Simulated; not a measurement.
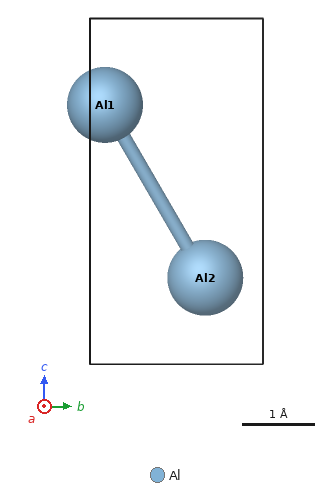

**Figure 1.** The structure as given in the input (ball-and-stick view of the cell of the calculation, along the a axis; atoms are numbered from 1 in the order of the input). Near neighbours in the crystal (not all of them lie inside the picture): Al has 10 Al at 2.71 to 2.93 Å.

## What a change does: single-point calculation on Al

System: Al (P2₁/m, 2 atoms in the cell).
Method of run 1: DFT PBE+D3(BJ), scalar-relativistic, plane waves, PAW, no spin polarisation.

The structure derives from a Materials Project entry. Text and figures count atoms from 1; the logs count them from 0 in places.

### The input, run 1
```yaml
crystal:
  lattice:
    - [2.8124553515, 0.0, 0.0]
    - [-1.4062276757, 2.4356577814, 0.0]
    - [0.0, 0.0, 4.86685]
  atoms:
    - { symbol: Al, position: [0.3301599339, 0.0869933078, 0.75] }
    - { symbol: Al, position: [0.3333333333, 0.6666666667, 0.25] }
basis:
  ecutwfc: 420
kpoints:
  mp_grid: { grid: [18, 18, 10] }
hamiltonian:
  xc: pbe
  dispersion: d3bj
scf:
  occupations: { method: gaussian, width: 0.15 }
output:
  forces: true
  stress: true
  eigenvalues: true
```

Launched with:
```bash
dft run input.yaml --threads 1 --pin off --max-ram 2560MiB --backend cpu --events-out ev --progress --plain --runs-dir out
```

Hardware: 1 thread of Intel Xeon @ 2.50GHz (Skylake/Cascade Lake), 32 GiB of memory available, shared host.

### Output, shortened to warnings, some set-up lines, iterations and results (run 1)
```
Basis set: ecut = 420 eV, 665 PW (Γ), exchange–correlation on 40×40×72 points (8 copies of the dense FFT grid, shifted against one another)
Symmetry: 4 space group operations
k-points: 984 of 3240
Initial density: superposition of atomic densities (neutral atoms: chi_scale 0, normalization atom), corrected by the library's trained network
[...]
SCF iter   1: F=—  HF=-1075.487743 eV  |F-HF|=—  |Δ(HF+E_count)|=         —  Δρ=1.29e-3  dr2=4.41e-4  ethr=1.77e-3  ⟨swp⟩=5.1  Hψ=54321  notcnv=0
SCF iter   2: F=—  HF=-1075.487819 eV  |F-HF|=—  |Δ(HF+E_count)|=   7.62e-5  Δρ=8.03e-4  dr2=1.79e-4  ethr=7.35e-6  ⟨swp⟩=1.5  Hψ=15380  notcnv=0
SCF iter   3: F=—  HF=-1075.487817 eV  |F-HF|=—  |Δ(HF+E_count)|=   2.08e-6  Δρ=3.87e-5  dr2=3.88e-7  ethr=2.98e-6  ⟨swp⟩=1.0  Hψ=6701  notcnv=0
SCF iter   4: F=—  HF=-1075.487817 eV  |F-HF|=—  |Δ(HF+E_count)|=   3.75e-7  Δρ=6.47e-6  dr2=8.94e-9  ethr=6.47e-9  ⟨swp⟩=2.1  Hψ=9660  notcnv=0
SCF iter   5: F=-1075.487817 eV  HF=-1075.487817 eV  |F-HF|=7.44e-11  |Δ(HF+E_count)|=   4.08e-9  Δρ=8.76e-7  dr2=2.67e-10  ethr=1.49e-10  ⟨swp⟩=1.0  Hψ=6757  notcnv=0
SCF iter   6: F=-1075.487817 eV  HF=-1075.487817 eV  |F-HF|=0.00e0  |Δ(HF+E_count)|=  4.84e-11  Δρ=8.09e-8  dr2=1.90e-12  ethr=4.45e-12  ⟨swp⟩=1.5  Hψ=22133  notcnv=0
SCF 1 converged in 6 iterations: F = -1075.487817 eV  dr2 = 1.90e-12
SCF converged after 6 iterations
Free energy (F): -1075.487817 eV
Harris-Foulkes:  -1075.487817 eV  (|F-HF|=0.00e0)
Internal energy: -1075.478701 eV  (E = F + TS)
E sigma→0 (E₀):  -1075.483259 eV
Entropy (-TS):   -0.009117 eV (-4.558 meV/atom)
Fermi energy:    7.770200 eV
--- Per-component energies (eV) ---
  E_band       = 20.589016
  E_kinetic    = 45.386571
  E_local      = 18.856131  (includes V_loc(G=0)·N_el)
  E_nonlocal   = 21.045422
  E_hartree    = 0.243511
  E_xc         = -79.393439
  E_vxc        = -57.795677  (∫ρ·V_xc dr)
  E_paw        = -934.743778  (= ΣΔE_a)
  E_vpaw       = -7.390449  (= ΣTr[D̂ρ^β])
  E_aug_tail   = -0.000004  (compensation charges beyond the density's cutoff)
  E_ewald      = -146.206969
  E_disp       = -0.666146  (pairwise vdW)
  E_smearing   = -0.009117  (= −TS)
  E_closure    = 0.000000  (closes the sum)
  Σ components = -1075.487817   (vs F -1075.487817, Δ=0.00e0)
--- Forces (eV/Å), atoms counted from 1 ---
  atom   1  Al    -0.17775025     0.29891254     0.00000000
  atom   2  Al     0.17775025    -0.29891254     0.00000000
  max |Σ_I F_I| component: 5.55e-17 eV/Å
--- Stress (GPa, compression-positive) ---
       -1.951567       0.079546       0.000000
        0.079546      -2.046274       0.000000
        0.000000       0.000000       0.376041
  P = ⅓ Tr σ = -1.2073 GPa (-12.073 kbar)
```

Run 2 used a changed input.

### The two runs side by side

| quantity | run 1 | run 2 |
| --- | --- | --- |
| outcome | converged | converged |
| free energy per atom (eV) | −537.7439 | −537.7765 |
| energy per atom, smearing taken to zero (eV) | −537.7416 | −537.7742 |
| gap on the mesh (eV) | 0.00 | 0.00 |
| pressure (GPa) | −1.21 | −2.34 |
| largest force (eV/Å) | 0.348 | 0.214 |
| SCF iterations | 6 | 6 |
| irreducible k-points | 984 | 984 |
| plane waves at Γ | 665 | 665 |
| wall time (shared host) | 16 s | 14 s |

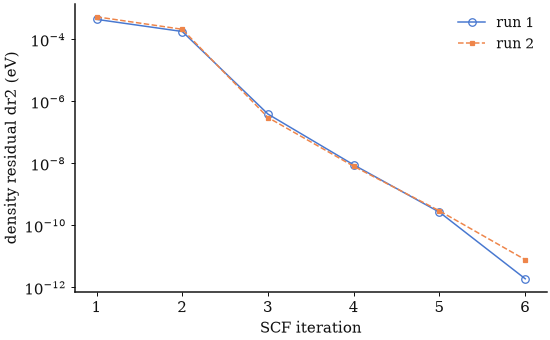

**Figure 2.** Convergence of the two runs: density residual dr2 against the SCF iteration. Run 1 takes 6 iterations in all, and run 2 takes 6.

What was changed in the input?

The change (lines with − go, lines with + come):
```diff
-    - { symbol: Al, position: [0.3301599339, 0.0869933078, 0.75] }
+    - { symbol: Al, position: [0.4984133003, 0.2101633206, 0.75] }
```

With the same functional and potentials, run 2 lies 32.6 meV per atom lower. The pressure goes from −1.21 to −2.34 GPa. The largest force goes from 0.348 to 0.214 eV/Å. The number of SCF iterations is the same.

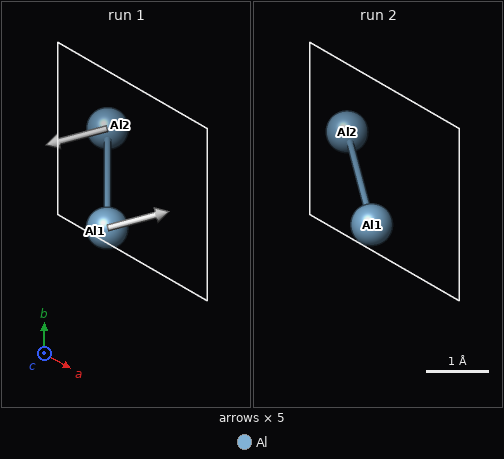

**Figure 3.** The two input geometries at one scale (ball-and-stick view of the cell of the calculation, along the c axis). The white arrows on the first give the shifts of the atoms relative to the cell, magnified 5 times. The largest moves, 0.21 Å, are those of Al1 and Al2. The cell stays as it was. Among the contacts that change: Al1–Al2 2.707 → 2.786 Å.

### Output, shortened to warnings, some set-up lines, iterations and results (run 2)
```
Basis set: ecut = 420 eV, 665 PW (Γ), exchange–correlation on 40×40×72 points (8 copies of the dense FFT grid, shifted against one another)
Symmetry: 4 space group operations
k-points: 984 of 3240
Initial density: superposition of atomic densities (neutral atoms: chi_scale 0, normalization atom), corrected by the library's trained network
[...]
SCF iter   1: F=—  HF=-1075.552931 eV  |F-HF|=—  |Δ(HF+E_count)|=         —  Δρ=1.29e-3  dr2=5.33e-4  ethr=1.77e-3  ⟨swp⟩=5.1  Hψ=54704  notcnv=0
SCF iter   2: F=—  HF=-1075.552969 eV  |F-HF|=—  |Δ(HF+E_count)|=   3.79e-5  Δρ=8.00e-4  dr2=2.11e-4  ethr=8.89e-6  ⟨swp⟩=1.5  Hψ=15329  notcnv=0
SCF iter   3: F=—  HF=-1075.552942 eV  |F-HF|=—  |Δ(HF+E_count)|=   2.65e-5  Δρ=3.52e-5  dr2=3.01e-7  ethr=3.51e-6  ⟨swp⟩=1.1  Hψ=6928  notcnv=0
SCF iter   4: F=—  HF=-1075.552943 eV  |F-HF|=—  |Δ(HF+E_count)|=   9.65e-7  Δρ=6.99e-6  dr2=8.05e-9  ethr=5.02e-9  ⟨swp⟩=2.1  Hψ=9672  notcnv=0
SCF iter   5: F=-1075.552943 eV  HF=-1075.552943 eV  |F-HF|=1.20e-10  |Δ(HF+E_count)|=   1.02e-8  Δρ=9.13e-7  dr2=2.94e-10  ethr=1.34e-10  ⟨swp⟩=2.0  Hψ=9749  notcnv=0
SCF iter   6: F=-1075.552943 eV  HF=-1075.552943 eV  |F-HF|=2.50e-12  |Δ(HF+E_count)|=  1.00e-10  Δρ=1.55e-7  dr2=7.85e-12  ethr=4.91e-12  ⟨swp⟩=1.5  Hψ=20602  notcnv=0
SCF 1 converged in 6 iterations: F = -1075.552943 eV  dr2 = 7.85e-12
SCF converged after 6 iterations
Free energy (F): -1075.552943 eV
Harris-Foulkes:  -1075.552943 eV  (|F-HF|=2.50e-12)
Internal energy: -1075.544045 eV  (E = F + TS)
E sigma→0 (E₀):  -1075.548494 eV
Entropy (-TS):   -0.008898 eV (-4.449 meV/atom)
Fermi energy:    7.795014 eV
--- Per-component energies (eV) ---
  E_band       = 20.640418
  E_kinetic    = 45.294111
  E_local      = 19.120634  (includes V_loc(G=0)·N_el)
  E_nonlocal   = 20.884781
  E_hartree    = 0.225738
  E_xc         = -79.367165
  E_vxc        = -57.768889  (∫ρ·V_xc dr)
  E_paw        = -934.690095  (= ΣΔE_a)
  E_vpaw       = -7.341692  (= ΣTr[D̂ρ^β])
  E_aug_tail   = -0.000004  (compensation charges beyond the density's cutoff)
  E_ewald      = -146.346068
  E_disp       = -0.665977  (pairwise vdW)
  E_smearing   = -0.008898  (= −TS)
  E_closure    = 0.000000  (closes the sum)
  Σ components = -1075.552943   (vs F -1075.552943, Δ=0.00e0)
--- Forces (eV/Å), atoms counted from 1 ---
  atom   1  Al     0.05395960     0.20673021     0.00000000
  atom   2  Al    -0.05395960    -0.20673021     0.00000000
  max |Σ_I F_I| component: 6.94e-18 eV/Å
--- Stress (GPa, compression-positive) ---
       -2.234410       0.120666       0.000000
        0.120666      -2.326241       0.000000
        0.000000       0.000000      -2.451119
  P = ⅓ Tr σ = -2.3373 GPa (-23.373 kbar)
```
